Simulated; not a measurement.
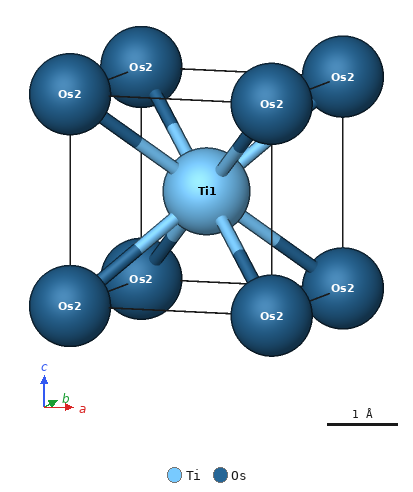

Fig. 1: The structure as given in the input (ball-and-stick view of the cell of the calculation, seen at an oblique angle; atoms are numbered from 1 in the order of the input). Near neighbours in the crystal (not all of them lie inside the picture): Ti has 8 Os at 2.67 Å; Os has 8 Ti at 2.67 Å.

# TiOs: a failed or faulty run and its cure

System: TiOs (Pm-3m, 2 atoms in the cell).
Method of run 1: DFT, PBEsol, all-electron LAPW.

The structure derives from a Materials Project entry. Text and figures count atoms from 1; the logs count them from 0 in places.

## Input file, run 1
```yaml
crystal:
  lattice:
    - [3.08463336, 0.0, 0.0]
    - [0.0, 3.08463336, 0.0]
    - [0.0, 0.0, 3.08463336]
  atoms:
    - { symbol: TIx, position: [0.5, 0.5, 0.5] }
    - { symbol: Os, position: [0.0, 0.0, 0.0] }
kpoints:
  mp_grid: { grid: [12, 12, 12] }
  band_path:
    path:
      - [0.0, 0.0, 0.0]
      - [0.0, 0.5, 0.0]
      - [0.5, 0.5, 0.0]
      - [0.0, 0.0, 0.0]
      - [0.5, 0.5, 0.5]
      - [0.0, 0.5, 0.0]
      - [0.5, 0.5, 0.5]
      - [0.5, 0.5, 0.0]
    npoints: 5
scf:
  occupations: { method: fermi_dirac, width: 0.08 }
  max_iter: 60
hamiltonian:
  xc: pbesol
  pseudopotentials: { kind: all_electron, lapw: { basis_error: 0.0005 } }
output:
  forces: true
  stress: true
  eigenvalues: true
```

Command:
```bash
dft run input.yaml --threads 1 --pin off --max-ram 2048MiB --backend cpu --events-out ev --progress --plain --runs-dir out
```

Hardware: 1 CPU thread, shared host.

## Output (run 1)
```
Error: YAML parse error: error: line 7 column 17: `TIx` is not an element symbol (H … Og, case-exact)
 --> <input>:7:17
  |
5 |     - [0.0, 0.0, 3.08463336]
6 |   atoms:
7 |     - { symbol: TIx, position: [0.5, 0.5, 0.5] }
  |                 ^ `TIx` is not an element symbol (H … Og, case-exact)
8 |     - { symbol: Os, position: [0.0, 0.0, 0.0] }
9 | kpoints:
  |
```

**What should be changed in this input?**

The input was spoiled on purpose: an unknown element (`crystal.atoms[0].symbol`). The program refused the input: “YAML parse error: error: line 7 column 17: `TIx` is not an element symbol (H … Og, case-exact) --> <input>:7:17 | 5 | - [0.0, 0.0, 3.08463336] 6 | atoms: 7 | - { symbol: TIx, position: [0.5, 0.5, 0.5] } | ^ `TIx` is not an element symbol (H … Og, case-exact) 8 | - { symbol: Os, position: [0.0, 0.0, 0.0] } 9 | kpoints: |”

A run of the same system that converges differs from this input as follows (lines with − go, lines with + come):
```diff
-    - { symbol: TIx, position: [0.5, 0.5, 0.5] }
+    - { symbol: Ti, position: [0.5, 0.5, 0.5] }
-  max_iter: 60
```

## Output, shortened to warnings, some set-up lines, iterations and results (run 2)
```
Basis set: ecut = 295.1503033363935 eV, 341 PW (Γ), exchange–correlation at level 2
Symmetry: 48 space group operations
k-points: 84 of 1728
Initial density: superposition of atomic densities (chi_scale 0.1, normalization cell, long waves kept (reshape's long-wave potential 0.00 eV rms))
[...]
SCF iter   1: F=—  HF=-492501.948849 eV  |F-HF|=—  |Δ(HF+E_count)|=         —  Δρ=3.65e-2  dr2=3.43e-1  ethr=6.59e-4  ⟨swp⟩=2.4  Hψ=17094  notcnv=0
SCF iter   2: F=—  HF=-492501.507202 eV  |F-HF|=—  |Δ(HF+E_count)|=   4.42e-1  Δρ=2.20e-2  dr2=1.83e-1  ethr=6.59e-4  ⟨swp⟩=2.1  Hψ=8489  notcnv=0
SCF iter   3: F=—  HF=-492501.494505 eV  |F-HF|=—  |Δ(HF+E_count)|=   1.27e-2  Δρ=2.28e-2  dr2=2.51e-1  ethr=3.53e-4  ⟨swp⟩=2.0  Hψ=8417  notcnv=0
SCF iter   4: F=—  HF=-492501.439932 eV  |F-HF|=—  |Δ(HF+E_count)|=   5.46e-2  Δρ=1.25e-2  dr2=6.63e-2  ethr=3.53e-4  ⟨swp⟩=2.0  Hψ=7574  notcnv=0
SCF iter   5: F=—  HF=-492501.427333 eV  |F-HF|=—  |Δ(HF+E_count)|=         —  Δρ=4.60e-3  dr2=8.17e-3  ethr=1.28e-4  ⟨swp⟩=2.0  Hψ=7836  notcnv=0
SCF iter   6: F=—  HF=-492501.426729 eV  |F-HF|=—  |Δ(HF+E_count)|=   6.05e-4  Δρ=1.43e-3  dr2=5.70e-4  ethr=1.10e-6  ⟨swp⟩=2.0  Hψ=13476  notcnv=0
SCF iter   7: F=—  HF=-492501.426836 eV  |F-HF|=—  |Δ(HF+E_count)|=   1.07e-4  Δρ=7.15e-4  dr2=2.67e-4  ethr=1.10e-6  ⟨swp⟩=2.0  Hψ=7998  notcnv=0
SCF iter   8: F=—  HF=-492501.426789 eV  |F-HF|=—  |Δ(HF+E_count)|=   4.65e-5  Δρ=1.76e-4  dr2=1.55e-5  ethr=5.14e-7  ⟨swp⟩=2.0  Hψ=7998  notcnv=0
SCF iter   9: F=—  HF=-492501.426787 eV  |F-HF|=—  |Δ(HF+E_count)|=   2.07e-6  Δρ=3.39e-5  dr2=6.10e-7  ethr=2.98e-8  ⟨swp⟩=2.0  Hψ=7998  notcnv=0
SCF iter  10: F=-492501.426787 eV  HF=-492501.426787 eV  |F-HF|=2.05e-8  |Δ(HF+E_count)|=   9.38e-8  Δρ=5.54e-6  dr2=1.65e-8  ethr=1.17e-9  ⟨swp⟩=2.0  Hψ=7998  notcnv=0
SCF 1 converged in 10 iterations: F = -492501.426787 eV  dr2 = 1.65e-8
NSCF: frozen V_eff on 36 k-points
SCF converged after 10 iterations
Free energy (F): -492501.426787 eV
Harris-Foulkes:  -492501.426787 eV  (|F-HF|=2.05e-8)
Internal energy: -492501.419832 eV  (E = F + TS)
E sigma→0 (E₀):  -492501.423310 eV
Entropy (-TS):   -0.006955 eV (-3.477 meV/atom)
Fermi energy:    23.490042 eV
--- Per-component energies (eV) ---
  E_band       = -2888.619602
  E_kinetic    = 552540.812101
  E_xc         = -10246.503472
  E_electrostatic = -1034795.728461  (all electrons and nuclei)
  E_smearing   = -0.006955  (= −TS)
  E_closure    = -0.000000  (closes the sum)
  E_atoms      = -492480.820586  (free atoms, spherical and without spin; not in F)
  Σ components = -492501.426787   (vs F -492501.426787, Δ=0.00e0)
  Basis errors (estimates in eV, not in F): energy 1.1e-4 per atom: plane waves 8.7e-5 (4.5e-5 summed), levels above the bands 2.9e-43, relativity 1.1e-8, radial functions 2.2e-5, core shells 6.4e-7; eigenvalues (radial functions only) 9.3e-7; not estimated: angular momenta, meshes, grids; target …
--- Forces (eV/Å), atoms counted from 1 ---
  atom   1  Ti    -0.00000000     0.00000000     0.00000000
  atom   2  Os    -0.00000000     0.00000000    -0.00000000
  max |Σ_I F_I| component: 1.42e-29 eV/Å
--- Stress (GPa, compression-positive) ---
       -5.677889      -0.000000       0.000000
       -0.000000      -5.677889       0.000000
        0.000000       0.000000      -5.677889
  P = ⅓ Tr σ = -5.6779 GPa (-56.779 kbar)
```

## The two runs side by side

```csv
quantity,run 1,run 2
outcome,refused,converged
free energy per atom (eV),–,−246250.7134
pressure (GPa),–,−5.68
volume per atom (Å³),–,14.68
largest force (eV/Å),–,0.000
SCF iterations,–,10
irreducible k-points,–,84
plane waves at Γ,–,341
```

Notes on run 2: Spin–orbit coupling is left out, which matters for Os. The cell is under a tension of 5.7 GPa at this level, so it is not at its volume of zero pressure.
